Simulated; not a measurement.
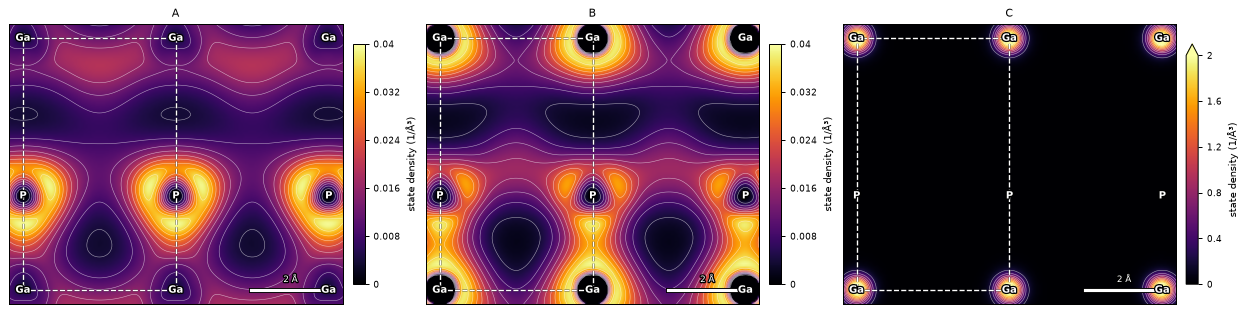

GaP: densities of the states in three energy windows, on the (100) plane of the conventional cell.

Space group P6_3mc; the calculation finds a residual pressure of about 2 GPa at this fixed cell. This isn't the usual form at ambient conditions. The cell comes from a database of computed structures, not from a measurement.

All numbers below come from DFT PBE, scalar-relativistic, plane waves, PAW.

In a PAW calculation such maps are meaningful between the atoms, not at the nuclei.

Q: Match the panels to the energy ranges (zero at the valence-band maximum): −14.79 to −14.49 eV, −6.9 to −4.6 eV and −4.6 to −2.3 eV.

A: Panel A: −4.6 to −2.3 eV, the middle third of the upper valence band, mainly P 3p (60 %) and Ga 4p (30 %).
Panel B: −6.9 to −4.6 eV, the lower third of the upper valence band, mainly P 3p (45 %), Ga 4s (35 %) and Ga 4p (10 %).
Panel C: −14.79 to −14.49 eV, a separate group of bands (semicore or deep states), mainly Ga 3d (over 95 %).
The characters are Löwdin shares on a minimal set of atomic orbitals.

Cost: of two timed runs behind this (inputs of 4 atoms), the shorter took 8.3 s of wall time and the longer 42 s, on 2 threads of Intel Xeon Platinum 8259CL (Skylake/Cascade Lake). The hosts were shared with other jobs. The program was a development build.
